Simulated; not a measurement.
# InP: a changed input and its effect

System: InP (2 atoms in the cell).
Method of the first run: DFT, PBE, plane waves, PAW, no spin polarisation.

The structure derives from a Materials Project entry. Text and figures count atoms from 1; the logs count them from 0 in places.

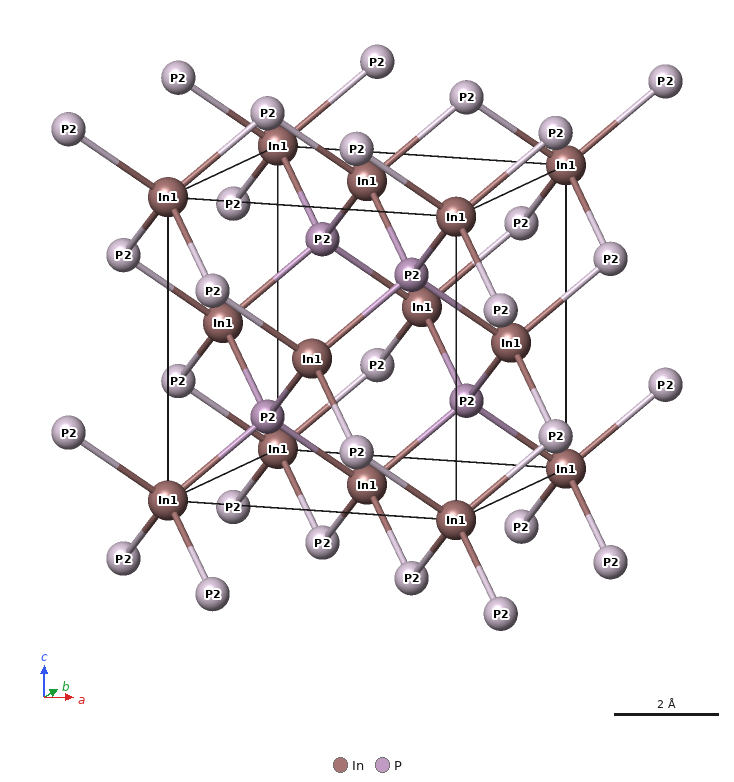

**Figure 1.** The structure as given in the input (ball-and-stick view of the cell 4 times as large as that of the calculation, set on its symmetry axes, seen slightly off an axis; neighbours outside the cell are drawn fainter; atoms are numbered from 1 in the order of the input). Near neighbours in the crystal (not all of them lie inside the picture): In has 4 P at 2.58 Å; P has 4 In at 2.58 Å.

## Input, the first run
```yaml
crystal:
  lattice:
    - [0.0, 2.9798940533, 2.9798940533]
    - [2.9798940533, 0.0, 2.9798940533]
    - [2.9798940533, 2.9798940533, 0.0]
  atoms:
    - { symbol: In, position: [0.0, 0.0, 0.0] }
    - { symbol: P, position: [0.75, 0.75, 0.75] }
basis:
  ecutwfc: "500 eV"
kpoints:
  mp_grid: { grid: [10, 10, 10] }
hamiltonian:
  xc: pbe
scf:
  occupations: { method: gaussian, width: 0.02 }
  algorithm: direct_min
  n_extra_bands: 4
output:
  forces: true
  eigenvalues: true
  stress: true
```

Launched with:
```bash
dft run input.yaml --threads 4 --pin off --max-ram 8192MiB --backend cpu --events-out ev --progress --plain --runs-dir out
```

Hardware: 4 threads of Intel Xeon @ 2.70GHz, 189 GiB of memory available, shared host.

## Output, shortened to warnings, some set-up lines, iterations and results (the first run)
```
Basis set: ecut = 500 eV, 1363 PW (Γ), exchange–correlation on 64×64×64 points (8 copies of the dense FFT grid, shifted against one another)
Symmetry: 24 space group operations
k-points: 47 of 1000 (time reversal used)
Initial density: superposition of atomic densities (neutral atoms: chi_scale 0, normalization atom), corrected by the library's trained network
[...]
SCF iter   1: F=—  HF=-6354.010643 eV  |F-HF|=—  |Δ(HF+E_count)|=         —  Δρ=1.95e-3  dr2=4.36e-3  ethr=1.77e-3  ⟨swp⟩=8.4  Hψ=2958  notcnv=0
SCF iter   2: F=—  HF=-6354.010275 eV  |F-HF|=—  |Δ(HF+E_count)|=   3.67e-4  Δρ=7.31e-4  dr2=4.81e-4  ethr=2.42e-5  ⟨swp⟩=5.2  Hψ=1908  notcnv=0  defer=47
SCF iter   3: F=—  HF=-6354.010133 eV  |F-HF|=—  |Δ(HF+E_count)|=   1.42e-4  Δρ=3.60e-5  dr2=1.33e-6  ethr=6.33e-9  ⟨swp⟩=5.0  Hψ=3386  notcnv=0
SCF iter   4: F=-6354.010133 eV  HF=-6354.010133 eV  |F-HF|=1.67e-8  |Δ(HF+E_count)|=   1.33e-7  Δρ=5.86e-6  dr2=1.99e-8  ethr=6.33e-9  ⟨swp⟩=3.0  Hψ=1122  notcnv=0
SCF 1 converged in 4 iterations: F = -6354.010133 eV  dr2 = 1.99e-8
  Residual-converged pass: ⟨swp⟩=4.5  Hψ=1671  notcnv=0  max |occ|·‖R‖ = 6.7e-6 eV (tolerance 6.7e-6 eV)  dr2=2.07e-8  dr2_onsite=1.82e-9  max |Δocc| = 4.6e-58
SCF converged after 4 iterations
Stability not checked: this state was not tested for a lower state beside it, because a direct minimisation reached the state, and no test of it is asked (direct_minimisation; see scf.lower_state_search)
Free energy (F): -6354.010133 eV
Harris-Foulkes:  -6354.010133 eV  (|F-HF|=1.67e-8)
Internal energy: -6354.010133 eV  (E = F + TS)
E sigma→0 (E₀):  -6354.010133 eV
Fermi energy:    6.596642 eV
--- Per-component energies (eV) ---
  E_band       = -61.229996
  E_kinetic    = 312.333312
  E_local      = -1428.408380  (includes V_loc(G=0)·N_el)
  E_nonlocal   = 401.159340
  E_hartree    = 562.506488
  E_xc         = -276.029816
  E_vxc        = -159.092158  (∫ρ·V_xc dr)
  E_paw        = -4725.096984  (= ΣΔE_a)
  E_vpaw       = -312.228800  (= ΣTr[D̂ρ^β])
  E_aug_tail   = 0.000008  (compensation charges beyond the density's cutoff)
  E_ewald      = -1200.474100
  E_smearing   = -0.000000  (= −TS)
  E_closure    = 0.000000  (closes the sum)
  Σ components = -6354.010133   (vs F -6354.010133, Δ=0.00e0)
--- Forces (eV/Å), atoms counted from 1 ---
  atom   1  In    -0.00000000     0.00000000     0.00000000
  atom   2  P      0.00000000     0.00000000    -0.00000000
  max |Σ_I F_I| component: 3.93e-17 eV/Å
--- Stress (GPa, compression-positive) ---
       -0.016398      -0.000000      -0.000000
        0.000000      -0.016398       0.000000
       -0.000000       0.000000      -0.016398
  P = ⅓ Tr σ = -0.0164 GPa (-0.164 kbar)
```

The input of the second run differs as follows (lines with − go, lines with + come):
```diff
-  ecutwfc: "500 eV"
+  ecutwfc: 420
+  xc_grid: 2
+  band_path: { path: [VBM, CBM], npoints: 2 }
-  algorithm: direct_min
-  n_extra_bands: 4
```

How does the second run compare with the first run?

The free energy of the second run is 0.9 meV per atom higher, which comes mainly from the change of cutoff or grids; a solver setting shouldn't move a converged energy. More plane waves can only lower the energy of a fixed Hamiltonian, so the higher cutoff gives the lower value. The plane waves at Γ go from 1363 to 1037.

## Output, shortened to warnings, some set-up lines, iterations and results (the second run)
```
Basis set: ecut = 420 eV, 1037 PW (Γ), exchange–correlation on 60×60×60 points (8 copies of the dense FFT grid, shifted against one another)
Symmetry: 24 space group operations
k-points: 47 of 1000 (time reversal used)
Initial density: superposition of atomic densities (neutral atoms: chi_scale 0, normalization atom), corrected by the library's trained network
[...]
SCF iter   1: F=—  HF=-6354.010581 eV  |F-HF|=—  |Δ(HF+E_count)|=         —  Δρ=1.96e-3  dr2=4.54e-3  ethr=1.77e-3  ⟨swp⟩=6.7  Hψ=4202  notcnv=0
SCF iter   2: F=—  HF=-6354.008451 eV  |F-HF|=—  |Δ(HF+E_count)|=   2.13e-3  Δρ=1.14e-3  dr2=7.22e-4  ethr=2.52e-5  ⟨swp⟩=3.0  Hψ=1747  notcnv=0
SCF iter   3: F=—  HF=-6354.008283 eV  |F-HF|=—  |Δ(HF+E_count)|=   1.68e-4  Δρ=3.45e-4  dr2=7.02e-5  ethr=4.01e-6  ⟨swp⟩=2.1  Hψ=1074  notcnv=0
SCF iter   4: F=—  HF=-6354.008339 eV  |F-HF|=—  |Δ(HF+E_count)|=   5.59e-5  Δρ=1.02e-4  dr2=4.67e-6  ethr=3.90e-7  ⟨swp⟩=3.0  Hψ=1213  notcnv=0
SCF iter   5: F=—  HF=-6354.008344 eV  |F-HF|=—  |Δ(HF+E_count)|=   5.41e-6  Δρ=7.27e-5  dr2=2.36e-6  ethr=2.59e-8  ⟨swp⟩=2.0  Hψ=1035  notcnv=0
SCF iter   6: F=-6354.008343 eV  HF=-6354.008343 eV  |F-HF|=6.44e-9  |Δ(HF+E_count)|=   6.64e-7  Δρ=7.88e-6  dr2=2.53e-8  ethr=5.56e-10  ⟨swp⟩=5.0  Hψ=3426  notcnv=0
SCF 1 converged in 6 iterations: F = -6354.008343 eV  dr2 = 2.53e-8
NSCF: frozen V_eff on 16 k-points
NSCF: frozen V_eff on 16 k-points
NSCF: frozen V_eff on 14 k-points
NSCF: frozen V_eff on 2 k-points
NSCF: frozen V_eff on 2 k-points
NSCF: frozen V_eff on 2 k-points
NSCF: frozen V_eff on 2 k-points
NSCF: frozen V_eff on 2 k-points
NSCF: frozen V_eff on 2 k-points
NSCF: frozen V_eff on 3 k-points
SCF converged after 6 iterations
Free energy (F): -6354.008343 eV
Harris-Foulkes:  -6354.008343 eV  (|F-HF|=6.44e-9)
Internal energy: -6354.008343 eV  (E = F + TS)
E sigma→0 (E₀):  -6354.008343 eV
Fermi energy:    6.597092 eV
--- Per-component energies (eV) ---
  E_band       = -61.214638
  E_kinetic    = 312.189160
  E_local      = -1428.378251  (includes V_loc(G=0)·N_el)
  E_nonlocal   = 401.286475
  E_hartree    = 562.494285
  E_xc         = -275.998867
  E_vxc        = -159.060721  (∫ρ·V_xc dr)
  E_paw        = -4725.127073  (= ΣΔE_a)
  E_vpaw       = -312.244662  (= ΣTr[D̂ρ^β])
  E_aug_tail   = 0.000028  (compensation charges beyond the density's cutoff)
  E_ewald      = -1200.474100
  E_smearing   = -0.000000  (= −TS)
  E_closure    = 0.000000  (closes the sum)
  Σ components = -6354.008343   (vs F -6354.008343, Δ=0.00e0)
--- Forces (eV/Å), atoms counted from 1 ---
  atom   1  In    -0.00000000    -0.00000000    -0.00000000
  atom   2  P      0.00000000    -0.00000000     0.00000000
  max |Σ_I F_I| component: 6.94e-17 eV/Å
--- Stress (GPa, compression-positive) ---
       -0.011365       0.000000      -0.000000
        0.000000      -0.011365       0.000000
       -0.000000       0.000000      -0.011365
  P = ⅓ Tr σ = -0.0114 GPa (-0.114 kbar)
```

## The two runs side by side

| quantity | the first run | the second run |
| --- | --- | --- |
| outcome | converged | converged |
| free energy per atom (eV) | −3177.0051 | −3177.0042 |
| gap on the mesh (eV) | 0.44 | 0.44 |
| pressure (GPa) | −0.02 | −0.01 |
| largest force (eV/Å) | 0.000 | 0.000 |
| irreducible k-points | 47 | 47 |
| plane waves at Γ | 1363 | 1037 |
| SCF iterations | – | 6 |
| wall time (shared host) | 3.4 s | 3.4 s |
